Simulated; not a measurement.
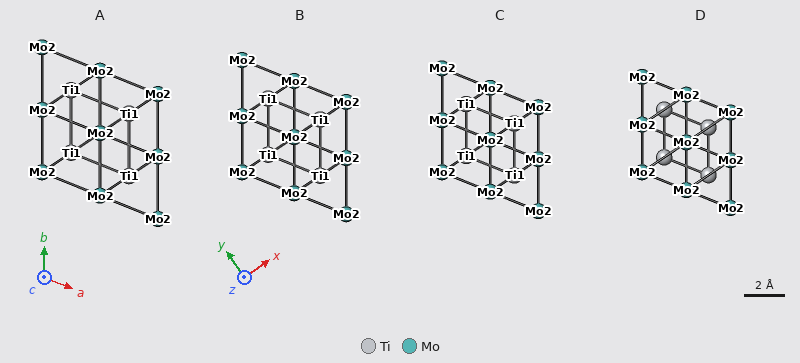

Energy scan for solid TiMo (Cmmm), in which the cell is strained equally along x and y, with the atoms kept at their fractional coordinates. x, y and z are the Cartesian axes of the input. The picture is a ball-and-stick view of the cell of the calculation, repeated 2 × 2 × 1 with one cell outlined, seen along the c axis.

The calculation used DFT PBE, scalar-relativistic, plane waves, PAW. (plane-wave cutoff 420 eV; k-point mesh 18 × 18 × 12; occupations gaussian; smearing width 0.15 eV; no spin polarisation). Energies (free energies at the smearing named) are counted from the cell as listed in its source, which wasn't relaxed.

Q: Order these geometries by energy, lowest first.

A: Lowest first: B (the strain 0.00, 0 meV/atom), C (the strain −0.075, 241 meV/atom), A (the strain 0.1125, 378 meV/atom), D (the strain −0.15, 1229 meV/atom). Over the whole scan: of the computed points the lowest is at the strain 0.00, 0 meV/atom. The end points stand at 1229 meV/atom (−0.15) and 607 meV/atom (0.15). The distortion keeps the space group Cmmm. At the strain −0.15 the cell of the drawing goes a 2.848 → 2.421 Å, b 2.848 → 2.421 Å.

Cost: 6 of the runs behind this (PBE single point; inputs of 2 atoms) needed 13 to 20 s of wall time each (median 15 s), on one thread (processor not recorded). The program was a development build.
